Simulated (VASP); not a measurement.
**Run report: Hf, geometry relaxation (part 1 of 3)**

Hf (P6₃/mmc, 2 atoms in the cell), computed with Kohn-Sham DFT of a periodic cell, PBEsol, VASP PAW PBE potentials, recommended, no spin polarisation (VASP 6.6.1).

The structure derives from an entry of the Crystallography Open Database.

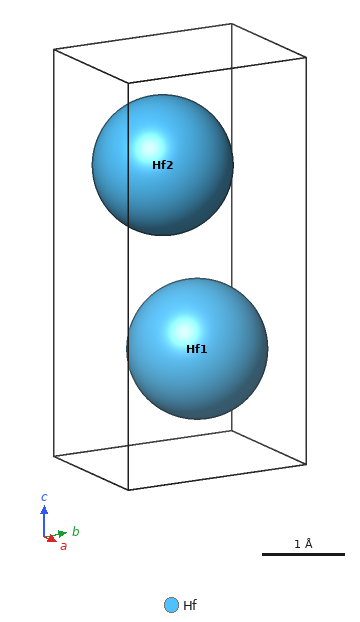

The input geometry (spheres-only view of the cell of the calculation, seen slightly off an axis; atoms are numbered from 1 in the order of the input). An atom can appear more than once, as a periodic image.

### Summary

```tsv
quantity	value
outcome	converged
space group (tolerance 0.01 Å)	P6₃/mmc (194)
electrons treated	20
free energy	−19.5142 eV
gap on the k-point mesh	none (metallic)
pressure	49.99 GPa
final volume	30.77 Å³
largest force (length of the vector) at the end	under 0.001 eV/Å
final cell	a = 2.659 Å, b = 2.659 Å, c = 5.026 Å, α = 90.00°, β = 90.00°, γ = 120.00°
hardware	1 thread of Intel Xeon (Sapphire Rapids), 176 GiB of memory available, shared host
wall time	62 s
peak memory	0.17 GiB
```

### Notes

Spin–orbit coupling is left out, which matters for Hf. The k-point mesh may be coarse for a cell of this size, so the results may not be converged. The volume changed by more than 5 % on the plane waves of the start, so the result carries a basis error; a second relaxation from the end is advised.

### INCAR
```
SYSTEM = Hf
PREC = Accurate
ENCUT = 520
EDIFF = 1E-7
ISMEAR = 0
SIGMA = 0.1
LREAL = .False.
LASPH = .True.
NELM = 60
ALGO = Normal
ISIF = 3
LWAVE = .False.
LCHARG = .False.
GGA = PS
IBRION = 2
NSW = 80
EDIFFG = -0.002
PSTRESS = 500.0
```

### KPOINTS
```
Automatic mesh
0
Gamma
  3 3 2
  0 0 0
```

### POSCAR
```
Hf
1.0
    3.1967000000      0.0000000000      0.0000000000
   -1.5983500000      2.7684234100      0.0000000000
    0.0000000000      0.0000000000      5.0578000000
Hf
2
Direct
    0.3333333300      0.6666666700      0.2500000000
    0.6666666700      0.3333333300      0.7500000000
```

Launch command:
```bash
cat potpaw_PBE.64/Hf_pv/POTCAR > POTCAR
mpirun -np 1 vasp_std > vasp.out
```

### OSZICAR
```
N       E                     dE             d eps       ncg     rms          rms(c)
DAV:   1     0.470781719280E+02    0.47078E+02   -0.11795E+04   168   0.136E+03
DAV:   2    -0.193210800724E+02   -0.66399E+02   -0.65157E+02   198   0.271E+02
DAV:   3    -0.218382307440E+02   -0.25172E+01   -0.25096E+01   222   0.321E+01
DAV:   4    -0.218625710626E+02   -0.24340E-01   -0.24328E-01   192   0.389E+00
DAV:   5    -0.218628920992E+02   -0.32104E-03   -0.32102E-03   218   0.382E-01    0.675E+01
DAV:   6    -0.212615063090E+02    0.60139E+00   -0.56305E-01   180   0.558E+00    0.400E+01
DAV:   7    -0.210502625333E+02    0.21124E+00   -0.95044E-01   180   0.694E+00    0.197E+00
DAV:   8    -0.210386310057E+02    0.11632E-01   -0.63425E-02   174   0.193E+00    0.421E-01
DAV:   9    -0.210387416468E+02   -0.11064E-03   -0.13572E-03   228   0.301E-01    0.218E-01
DAV:  10    -0.210387301092E+02    0.11538E-04   -0.41568E-05   208   0.522E-02    0.204E-01
DAV:  11    -0.210387318340E+02   -0.17249E-05   -0.47478E-06   230   0.181E-02    0.137E-02
DAV:  12    -0.210387319393E+02   -0.10522E-06   -0.60424E-07   192   0.588E-03    0.646E-03
DAV:  13    -0.210387318549E+02    0.84368E-07   -0.19288E-08   138   0.111E-03
   1 F= -.70700487E+01 E0= -.70690417E+01  d E =-.707005E+01
       N       E                     dE             d eps       ncg     rms          rms(c)
DAV:   1    -0.110451729030E+03   -0.89413E+02   -0.41649E+03   168   0.874E+02    0.245E+02
DAV:   2    -0.111670694682E+02    0.99285E+02   -0.10955E+02   186   0.135E+02    0.173E+02
DAV:   3     0.339875051924E+02    0.45155E+02   -0.99979E+01   180   0.108E+02    0.545E+01
DAV:   4     0.343787764684E+02    0.39127E+00   -0.81986E+00   210   0.288E+01    0.143E+01
DAV:   5     0.346229435154E+02    0.24417E+00   -0.30321E-01   192   0.555E+00    0.118E+01
DAV:   6     0.345927741731E+02   -0.30169E-01   -0.35201E-01   210   0.400E+00    0.784E+00
DAV:   7     0.345994869484E+02    0.67128E-02   -0.80698E-03   180   0.879E-01    0.434E+00
DAV:   8     0.346000295204E+02    0.54257E-03   -0.52944E-04   210   0.246E-01    0.107E+00
DAV:   9     0.346000567279E+02    0.27208E-04   -0.52872E-05   180   0.761E-02    0.535E-01
DAV:  10     0.346000642072E+02    0.74793E-05   -0.74438E-06   198   0.305E-02    0.132E-01
DAV:  11     0.346000647439E+02    0.53664E-06   -0.57378E-07   204   0.819E-03    0.338E-03
DAV:  12     0.346000647619E+02    0.18008E-07   -0.50699E-09    90   0.747E-04
   2 F= 0.38149975E+02 E0= 0.38156243E+02  d E =0.452200E+02
       N       E                     dE             d eps       ncg     rms          rms(c)
DAV:   1    -0.123392067000E+03   -0.15799E+03   -0.28617E+03   180   0.423E+02    0.814E+02
DAV:   2    -0.360663476805E+02    0.87326E+02   -0.21627E+02   180   0.116E+02    0.299E+02
DAV:   3    -0.254824972271E+02    0.10584E+02   -0.21245E+01   200   0.234E+01    0.231E+02
DAV:   4    -0.208502439312E+02    0.46323E+01   -0.19192E+01   180   0.296E+01    0.564E+01
DAV:   5    -0.209508431934E+02   -0.10060E+00   -0.58363E-01   186   0.591E+00    0.297E+01
DAV:   6    -0.209771520518E+02   -0.26309E-01   -0.50173E-02   186   0.144E+00    0.655E+00
DAV:   7    -0.209802113881E+02   -0.30593E-02   -0.60789E-03   192   0.522E-01    0.624E-01
DAV:   8    -0.209800948704E+02    0.11652E-03   -0.15647E-04   180   0.999E-02    0.221E-01
DAV:   9    -0.209800905272E+02    0.43433E-05   -0.26749E-05   192   0.459E-02    0.590E-02
DAV:  10    -0.209800909154E+02   -0.38826E-06   -0.66935E-07   204   0.742E-03    0.353E-02
DAV:  11    -0.209800913461E+02   -0.43063E-06   -0.13108E-07   140   0.195E-03    0.330E-03
DAV:  12    -0.209800913784E+02   -0.32357E-07   -0.16519E-08   102   0.954E-04
   3 F= -.84926145E+01 E0= -.84876973E+01  d E =-.142257E+01
       N       E                     dE             d eps       ncg     rms          rms(c)
DAV:   1    -0.211392865214E+02   -0.15920E+00   -0.10511E+01   168   0.294E+01    0.832E+00
DAV:   2    -0.208326362736E+02    0.30665E+00   -0.63485E-01   168   0.698E+00    0.234E+00
DAV:   3    -0.207322424978E+02    0.10039E+00   -0.18651E-01   168   0.357E+00    0.120E+00
DAV:   4    -0.207225357424E+02    0.97068E-02   -0.20160E-02   186   0.119E+00    0.113E+00
DAV:   5    -0.207212691122E+02    0.12666E-02   -0.30974E-03   198   0.390E-01    0.169E-01
DAV:   6    -0.207213004893E+02   -0.31377E-04   -0.11022E-04   208   0.753E-02    0.414E-02
DAV:   7    -0.207212943375E+02    0.61517E-05   -0.35017E-06   186   0.146E-02    0.499E-03
DAV:   8    -0.207212943081E+02    0.29417E-07   -0.11784E-07   134   0.290E-03
   4 F= -.90977508E+01 E0= -.90896991E+01  d E =-.202770E+01
       N       E                     dE             d eps       ncg     rms          rms(c)
DAV:   1    -0.212435911591E+02   -0.52230E+00   -0.39462E+01   168   0.584E+01    0.182E+01
DAV:   2    -0.200743319341E+02    0.11693E+01   -0.23952E+00   168   0.140E+01    0.518E+00
DAV:   3    -0.196760941972E+02    0.39824E+00   -0.75980E-01   168   0.754E+00    0.267E+00
DAV:   4    -0.196513196992E+02    0.24774E-01   -0.53189E-02   206   0.197E+00    0.245E+00
DAV:   5    -0.196449600740E+02    0.63596E-02   -0.14579E-02   180   0.903E-01    0.298E-01
DAV:   6    -0.196450806289E+02   -0.12055E-03   -0.60762E-04   212   0.186E-01    0.122E-01
DAV:   7    -0.196450622863E+02    0.18343E-04   -0.18023E-05   186   0.362E-02    0.222E-02
DAV:   8    -0.196450624430E+02   -0.15673E-06   -0.12560E-06   192   0.942E-03    0.660E-03
DAV:   9    -0.196450625376E+02   -0.94557E-07   -0.32906E-08   108   0.150E-03
   5 F= -.95446817E+01 E0= -.95381687E+01  d E =-.247463E+01
       N       E                     dE             d eps       ncg     rms          rms(c)
DAV:   1    -0.197746653554E+02   -0.12960E+00   -0.25546E-01   168   0.474E+00    0.170E+00
DAV:   2    -0.197672983018E+02    0.73671E-02   -0.16854E-02   168   0.114E+00    0.459E-01
DAV:   3    -0.197647005891E+02    0.25977E-02   -0.44462E-03   168   0.569E-01    0.240E-01
DAV:   4    -0.197644920181E+02    0.20857E-03   -0.45481E-04   198   0.182E-01    0.208E-01
DAV:   5    -0.197644554699E+02    0.36548E-04   -0.70240E-05   180   0.591E-02    0.305E-02
DAV:   6    -0.197644546506E+02    0.81925E-06   -0.51865E-06   204   0.174E-02    0.934E-03
DAV:   7    -0.197644548523E+02   -0.20164E-06   -0.13225E-07   132   0.305E-03    0.118E-03
DAV:   8    -0.197644548539E+02   -0.16057E-08   -0.10218E-08   102   0.812E-04
   6 F= -.95476753E+01 E0= -.95410805E+01  d E =-.247763E+01
       N       E                     dE             d eps       ncg     rms          rms(c)
DAV:   1    -0.205212336039E+02   -0.75678E+00   -0.52445E+01   168   0.606E+01    0.621E+00
DAV:   2    -0.199016632305E+02    0.61957E+00   -0.10380E+00   186   0.803E+00    0.104E+01
DAV:   3    -0.198260282090E+02    0.75635E-01   -0.32001E-02   200   0.130E+00    0.904E+00
DAV:   4    -0.197021467260E+02    0.12388E+00   -0.19200E-01   206   0.319E+00    0.152E+00
DAV:   5    -0.197010170344E+02    0.11297E-02   -0.10177E-02   206   0.765E-01    0.294E-01
DAV:   6    -0.197009972506E+02    0.19784E-04   -0.14275E-04   200   0.849E-02    0.130E-01
DAV:   7    -0.197009944015E+02    0.28491E-05   -0.23813E-05   200   0.366E-02    0.371E-02
DAV:   8    -0.197009942486E+02    0.15288E-06   -0.17197E-06   188   0.104E-02    0.673E-03
DAV:   9    -0.197009942545E+02   -0.58585E-08   -0.84403E-08    96   0.237E-03
   7 F= -.97959531E+01 E0= -.97893059E+01  d E =-.248278E+00
       N       E                     dE             d eps       ncg     rms          rms(c)
DAV:   1    -0.204270282139E+02   -0.72603E+00   -0.55110E+01   168   0.623E+01    0.761E+00
DAV:   2    -0.197335387959E+02    0.69349E+00   -0.11099E+00   174   0.890E+00    0.603E+00
DAV:   3    -0.194793607112E+02    0.25418E+00   -0.22047E-01   200   0.330E+00    0.480E+00
DAV:   4    -0.194245364918E+02    0.54824E-01   -0.13157E-01   206   0.244E+00    0.497E+00
DAV:   5    -0.194267348308E+02   -0.21983E-02   -0.40132E-03   188   0.467E-01    0.722E+00
DAV:   6    -0.194238569152E+02    0.28779E-02   -0.54620E-03   168   0.368E-01    0.912E-01
DAV:   7    -0.194238788714E+02   -0.21956E-04   -0.72397E-05   204   0.644E-02    0.106E+00
DAV:   8    -0.194237532794E+02    0.12559E-03   -0.15758E-04   194   0.879E-02    0.162E-01
DAV:   9    -0.194237591296E+02   -0.58502E-05   -0.18121E-05   206   0.313E-02    0.200E-01
DAV:  10    -0.194237546576E+02    0.44720E-05   -0.34730E-06   200   0.130E-02    0.884E-02
DAV:  11    -0.194237537881E+02    0.86950E-06   -0.14590E-06   200   0.835E-03    0.863E-03
DAV:  12    -0.194237538121E+02   -0.24019E-07   -0.37290E-08    84   0.145E-03
   8 F= -.98944348E+01 E0= -.98850729E+01  d E =-.346760E+00
       N       E                     dE             d eps       ncg     rms          rms(c)
DAV:   1    -0.196600944139E+02   -0.23634E+00   -0.60846E+00   168   0.210E+01    0.318E+00
DAV:   2    -0.195980536891E+02    0.62041E-01   -0.10186E-01   174   0.283E+00    0.352E+00
DAV:   3    -0.195827148725E+02    0.15339E-01   -0.76097E-03   194   0.668E-01    0.275E+00
DAV:   4    -0.195705610221E+02    0.12154E-01   -0.22718E-02   206   0.114E+00    0.564E-01
DAV:   5    -0.195706027557E+02   -0.41734E-04   -0.88202E-04   180   0.224E-01    0.146E-01
DAV:   6    -0.195706008995E+02    0.18562E-05   -0.24021E-05   192   0.343E-02    0.616E-02
DAV:   7    -0.195705998661E+02    0.10334E-05   -0.15451E-06   174   0.915E-03    0.313E-02
DAV:   8    -0.195705996439E+02    0.22220E-06   -0.11496E-07   104   0.252E-03    0.683E-03
DAV:   9    -0.195705996110E+02    0.32926E-07   -0.12320E-08    84   0.931E-04
   9 F= -.99086653E+01 E0= -.99036688E+01  d E =-.360990E+00
       N       E                     dE             d eps       ncg     rms          rms(c)
DAV:   1    -0.195418197180E+02    0.28780E-01   -0.59805E-01   168   0.655E+00    0.777E-01
DAV:   2    -0.195343739872E+02    0.74457E-02   -0.10714E-02   174   0.907E-01    0.528E-01
DAV:   3    -0.195316268164E+02    0.27472E-02   -0.23356E-03   186   0.356E-01    0.390E-01
DAV:   4    -0.195309832580E+02    0.64356E-03   -0.11981E-03   206   0.251E-01    0.159E-01
DAV:   5    -0.195309775358E+02    0.57222E-05   -0.59939E-05   206   0.566E-02    0.331E-02
DAV:   6    -0.195309776696E+02   -0.13377E-06   -0.71486E-07   180   0.673E-03    0.981E-03
DAV:   7    -0.195309775772E+02    0.92400E-07   -0.25174E-07   158   0.382E-03
  10 F= -.99098995E+01 E0= -.99047269E+01  d E =-.362224E+00
       N       E                     dE             d eps       ncg     rms          rms(c)
DAV:   1    -0.195477857900E+02   -0.16808E-01   -0.79765E-02   168   0.239E+00    0.283E-01
DAV:   2    -0.195468069403E+02    0.97885E-03   -0.14138E-03   174   0.330E-01    0.206E-01
DAV:   3    -0.195464578152E+02    0.34913E-03   -0.28198E-04   194   0.124E-01    0.151E-01
DAV:   4    -0.195463624098E+02    0.95405E-04   -0.17234E-04   206   0.965E-02    0.547E-02
DAV:   5    -0.195463613010E+02    0.11088E-05   -0.87262E-06   206   0.217E-02    0.102E-02
DAV:   6    -0.195463612896E+02    0.11338E-07   -0.71691E-08   124   0.202E-03
  11 F= -.99102748E+01 E0= -.99052457E+01  d E =-.362600E+00
       N       E                     dE             d eps       ncg     rms          rms(c)
DAV:   1    -0.194314401320E+02    0.11492E+00   -0.33457E-01   168   0.548E+00    0.178E+00
DAV:   2    -0.194209594354E+02    0.10481E-01   -0.21694E-02   168   0.134E+00    0.570E-01
DAV:   3    -0.194172857352E+02    0.36737E-02   -0.68415E-03   168   0.720E-01    0.231E-01
DAV:   4    -0.194171546408E+02    0.13109E-03   -0.35692E-04   186   0.164E-01    0.203E-01
DAV:   5    -0.194171086991E+02    0.45942E-04   -0.11667E-04   186   0.805E-02    0.279E-02
DAV:   6    -0.194171099169E+02   -0.12178E-05   -0.91430E-06   194   0.242E-02    0.146E-02
DAV:   7    -0.194171092975E+02    0.61940E-06   -0.18932E-07   120   0.387E-03    0.179E-03
DAV:   8    -0.194171093316E+02   -0.34147E-07   -0.23090E-08    84   0.141E-03
  12 F= -.99081236E+01 E0= -.99029024E+01  d E =0.215122E-02
       N       E                     dE             d eps       ncg     rms          rms(c)
DAV:   1    -0.195208590538E+02   -0.10375E+00   -0.18145E-01   168   0.403E+00    0.131E+00
DAV:   2    -0.195151960846E+02    0.56630E-02   -0.11776E-02   168   0.987E-01    0.420E-01
DAV:   3    -0.195132026953E+02    0.19934E-02   -0.36654E-03   168   0.524E-01    0.166E-01
DAV:   4    -0.195131221329E+02    0.80562E-04   -0.20482E-04   186   0.124E-01    0.146E-01
DAV:   5    -0.195130897516E+02    0.32381E-04   -0.59852E-05   180   0.571E-02    0.204E-02
DAV:   6    -0.195130888500E+02    0.90158E-06   -0.50389E-06   186   0.180E-02    0.104E-02
DAV:   7    -0.195130890708E+02   -0.22082E-06   -0.10913E-07   114   0.289E-03    0.134E-03
DAV:   8    -0.195130890439E+02    0.26884E-07   -0.14469E-08    84   0.114E-03
  13 F= -.99105923E+01 E0= -.99055382E+01  d E =-.317484E-03
       N       E                     dE             d eps       ncg     rms          rms(c)
DAV:   1    -0.195137603724E+02   -0.67130E-03   -0.92562E-06   168   0.288E-02    0.952E-03
DAV:   2    -0.195137600940E+02    0.27833E-06   -0.59605E-07   168   0.705E-03    0.304E-03
DAV:   3    -0.195137599769E+02    0.11711E-06   -0.17207E-07    90   0.375E-03    0.124E-03
DAV:   4    -0.195137599621E+02    0.14821E-07   -0.26239E-08    84   0.157E-03
  14 F= -.99105922E+01 E0= -.99055387E+01  d E =-.317373E-03
       N       E                     dE             d eps       ncg     rms          rms(c)
DAV:   1    -0.195145236102E+02   -0.76363E-03   -0.18269E-03   168   0.358E-01    0.314E-02
DAV:   2    -0.195145014125E+02    0.22198E-04   -0.27676E-05   174   0.456E-02    0.282E-02
DAV:   3    -0.195144931754E+02    0.82371E-05   -0.79761E-06   200   0.196E-02    0.225E-02
DAV:   4    -0.195144915621E+02    0.16133E-05   -0.30538E-06   206   0.124E-02    0.757E-03
DAV:   5    -0.195144915530E+02    0.90859E-08   -0.12045E-07   100   0.264E-03
  15 F= -.99105935E+01 E0= -.99055528E+01  d E =-.132237E-05
       N       E                     dE             d eps       ncg     rms          rms(c)
DAV:   1    -0.195141809964E+02    0.31057E-03   -0.34974E-04   168   0.156E-01    0.139E-02
DAV:   2    -0.195141766785E+02    0.43179E-05   -0.54006E-06   174   0.201E-02    0.124E-02
DAV:   3    -0.195141750765E+02    0.16020E-05   -0.15783E-06   200   0.868E-03    0.982E-03
DAV:   4    -0.195141747597E+02    0.31672E-06   -0.56494E-07   200   0.535E-03    0.332E-03
DAV:   5    -0.195141747513E+02    0.84374E-08   -0.22241E-08    84   0.116E-03
  16 F= -.99105956E+01 E0= -.99055497E+01  d E =-.341657E-05
```

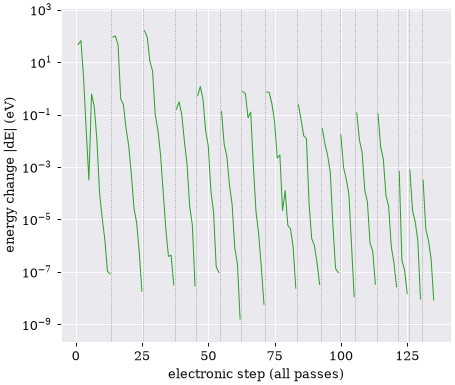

Convergence of the self-consistent field: energy change |dE| against the electronic step. Each stretch between dotted lines is the SCF of one geometry step of a relaxation. The 16 ionic steps take 4 to 13 electronic steps each. The density is held fixed in the first few steps, and dE rises again when its update begins.

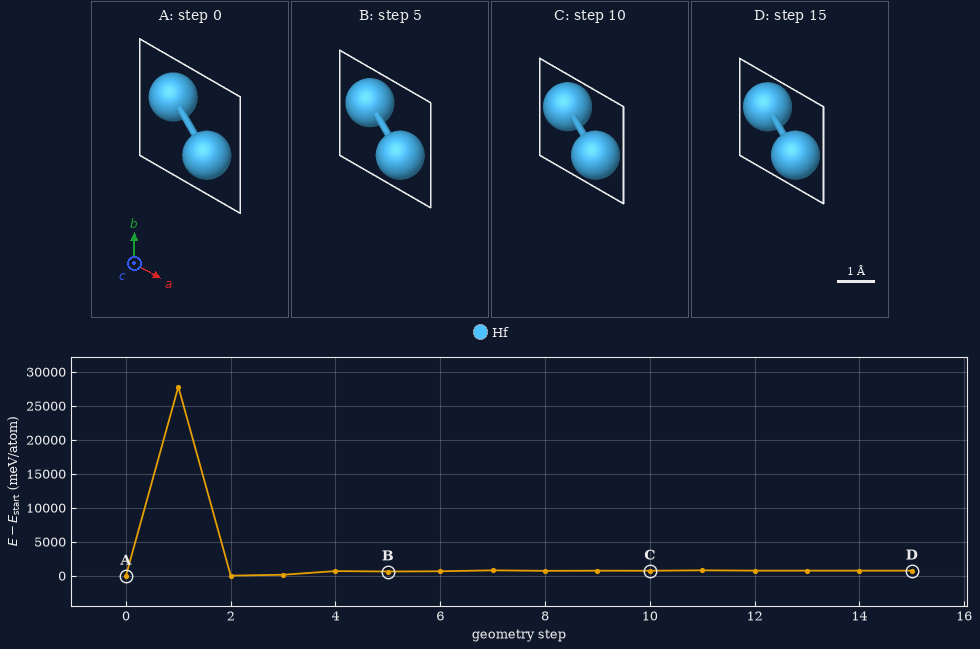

Frames of the relaxation (ball-and-stick view of the cell of the calculation, along the c axis) above the curves, on which the letters mark them (steps are counted from 0).
